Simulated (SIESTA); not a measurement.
# HfB$_{2}$: 7 runs along one coordinate

System: HfB$_{2}$ (3 atoms in the cell).
Method: Kohn-Sham DFT of a periodic cell, PBE, PseudoDojo 0.4 standard, converted to PSML, no spin polarisation (SIESTA 5.4.2).

The 7 runs differ only in the geometry, by an even scaling of the cell at fixed fractional positions. The structure derives from an entry of the Crystallography Open Database.

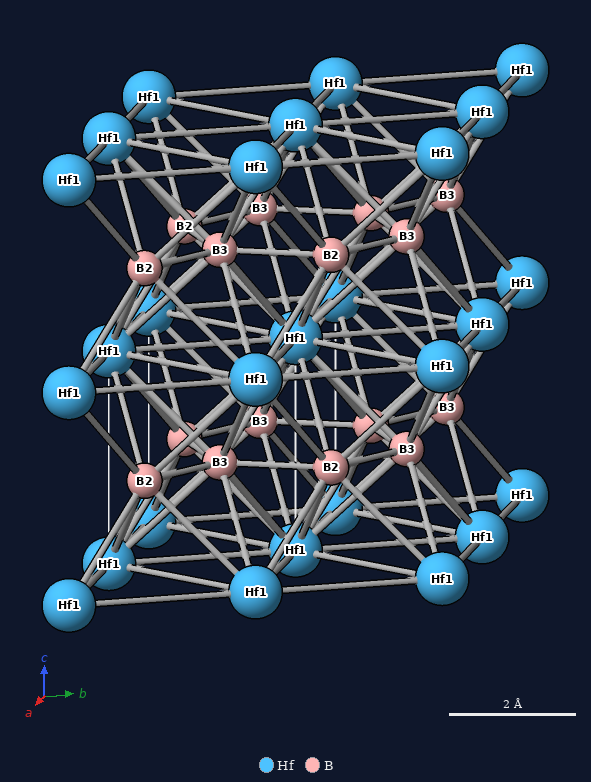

Figure 1. The structure of run 4 (ball-and-stick view of the cell of the calculation, repeated 2 × 2 × 2, seen slightly off an axis; atoms are numbered from 1 in the order of the input). An atom can appear more than once, as a periodic image.

**Input of run 4**
```
SystemName                      HfB2
SystemLabel                     HfB2
NumberOfSpecies                 2
NumberOfAtoms                   3
%block ChemicalSpeciesLabel
  1  72 Hf
  2   5 B
%endblock ChemicalSpeciesLabel

LatticeConstant                 1.0 Ang
%block LatticeVectors
     3.1400000000     0.0000000000     0.0000000000
    -1.5700000000     2.7193197679     0.0000000000
     0.0000000000     0.0000000000     3.4800000000
%endblock LatticeVectors
AtomicCoordinatesFormat         Ang
%block AtomicCoordinatesAndAtomicSpecies
     0.0000000000     0.0000000000     0.0000000000  1
     1.5700000002     0.9064399225     1.7400000000  2
    -0.0000000002     1.8128798454     1.7400000000  2
%endblock AtomicCoordinatesAndAtomicSpecies

%block kgrid.MonkhorstPack
   10   0   0  0.0
    0  10   0  0.0
    0   0   8  0.0
%endblock kgrid.MonkhorstPack
XC.Functional                   GGA
XC.Authors                      PBE
PAO.BasisSize                   DZP
PAO.EnergyShift                 0.003 Ry
Mesh.Cutoff                     800 Ry
OccupationFunction              FD
ElectronicTemperature           0.05 eV
MaxSCFIterations                120
SCF.MustConverge                false
SCF.Mixer.Method                Pulay
SCF.Mixer.Weight                0.25
SCF.Mixer.History               8
SCF.DM.Tolerance                5.0e-05
SCF.H.Tolerance                 1.0e-03 eV
WriteForces                     true
Charge.Mulliken                 end
Charge.Hirshfeld                end
Charge.Voronoi                  end
SaveRho                         true
SaveElectrostaticPotential      true
%block PAO.Basis
  Hf 5
  n=5 0 2
    3.241 0.000
  n=6 0 2
    8.163 0.000
  n=5 1 2
    3.929 0.000
  n=6 1 1
    8.163
  n=5 2 2
    7.906 0.000
%endblock PAO.Basis
```

Command:
```bash
siesta HfB2.fdf > HfB2.out 2>&1
```

Run 6 has the same physical settings and fractional positions; its lattice vectors (Å) are:
```
   3.181321    0.000000    0.000000
  -1.590660    2.755104    0.000000
   0.000000    0.000000    3.525795
```

**Results, with one run withheld**

| run | volume per atom (Å³) | free energy per atom, from the lowest run given (meV) | pressure (GPa) |
| --- | --- | --- | --- |
| 1 | 9.311 | 41.96 | 20.81 |
| 2 | 9.509 | 20.43 | 14.17 |
| 3 | 9.707 | 6.66 | 8.19 |
| 4 | 9.905 | 0.04 | 2.61 |
| 5 | 10.103 | 0.00 | −2.43 |
| 6 | 10.301 | ? | ? |
| 7 | 10.499 | 16.85 | −10.96 |

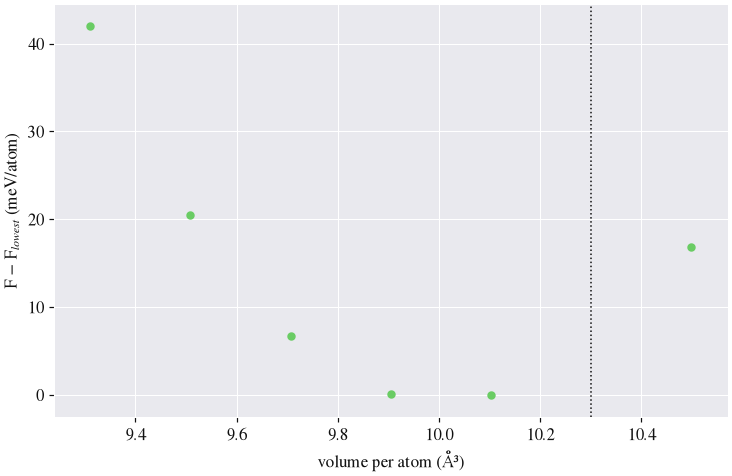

Figure 2. Free energy per atom of the runs given; the dotted line marks run 6.

Estimate the energy of run 6 from the others.

A cubic polynomial in V^(−2/3) (the Birch–Murnaghan form), fitted to the 6 runs given, misses them by at most 0.04 meV per atom. With x = V^(−2/3) − 0.21798 Å⁻², it reads F = 1.8999 + 2009.5 x + 3.8056e+05 x² − 1.4915e+05 x³ (meV per atom). At run 6 it gives 5.73 meV per atom, and the run itself gives 5.80. The slope of the fit gives a pressure −dF/dV of −6.90 GPa there, and the run prints −6.85 GPa. The two needn't agree exactly: the fit is approximate, and the printed stress carries an error of its own. The fit has its minimum at 10.007 Å³ per atom, where V d²F/dV² gives 252 GPa. Cell shape and fractional positions are held, so this is the stiffness under even scaling; the relaxed bulk modulus wasn't computed.

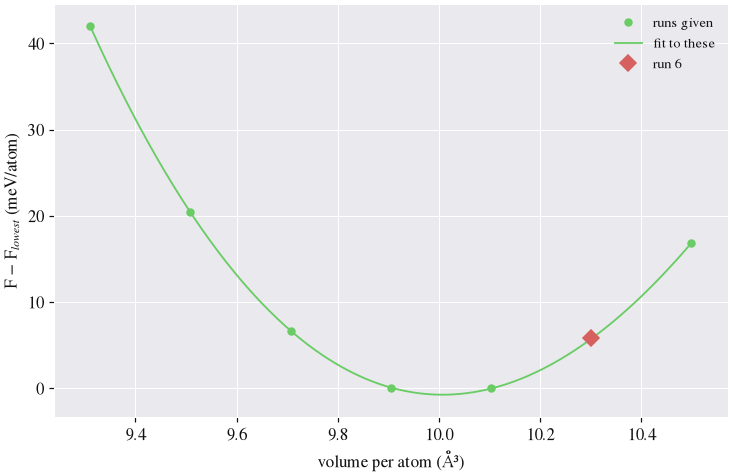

Figure 3. The fit and the withheld run.

**Some lines of the output (run 6)**
```
[...]
outcell: Cell volume (Ang**3)        :     30.9031
stepf: Fermi-Dirac step function
siesta: Etot    =     -1694.680522
siesta: FreeEng =     -1694.684741
        iscf     Eharris(eV)        E_KS(eV)     FreeEng(eV)     dDmax    Ef(eV) dHmax(eV)
siesta: E_KS(eV) =            -1697.6634
siesta: E_KS - E_eggbox =     -1697.6634
siesta: Etot    =     -1697.663358
siesta: FreeEng =     -1697.666056
siesta:         Fermi =      -6.108127
siesta: Cell volume =         30.903133 Ang**3
    Orbital volume contribution        =           3.547284 eV
```

Notes: Points of doubt noted for this run: mulliken charges of long orbitals. Spin–orbit coupling is left out, which matters for Hf. With a small basis of atomic orbitals these values can differ much from converged plane-wave results.

Timing: 7 timed runs behind this (PBE single point; inputs of 3 atoms) needed 2.4 to 2.9 min of wall time each (median 2.6 min), on one thread of Arm Neoverse V2. The hosts were shared, so the times are rough.
